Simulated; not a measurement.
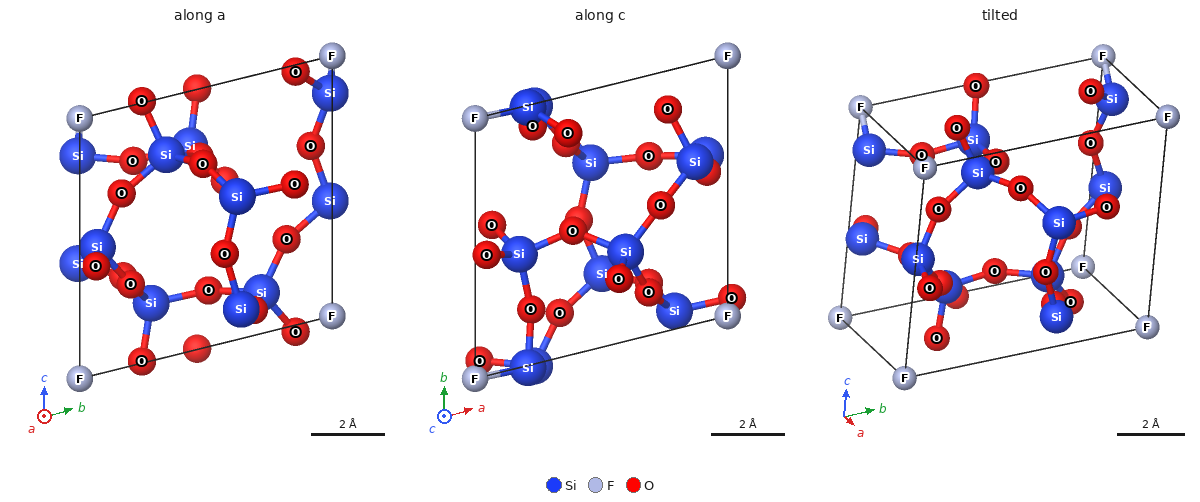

An orthographic ball-and-stick view of the structure, along the a axis, along the c axis and slightly off an axis. The frame is the simulation cell; atoms at its boundary are shown with their periodic copies. Cell: a = 7.567 Å, b = 7.567 Å, c = 7.567 Å, α = 71.51°, β = 71.51°, γ = 71.51°.

Characterise what is shown.

The stoichiometry is Si₉O₁₇F. Space group: P1, with no symmetry beyond the lattice. Content of the cell: 9 Si, 17 O, 1 F (Z = 1). The coordination shell of F holds one Si at about 1.6 Å. The coordination shell of O holds two Si at about 1.6 to 1.7 Å. The bonds build a three-dimensional framework.

The structure was taken from a structure listed in the Materials Project, repeated into a supercell with a point defect put in. The atoms were relaxed in a fixed cell with the program, DFT PBE, scalar-relativistic, plane waves, PAW.

The PBE relaxation behind this (27 atoms in its input) needed 4.8 min of wall time on 4 threads of Arm Neoverse V1, with a peak memory of 1.1 GiB. The host was shared, and the program was a development build.
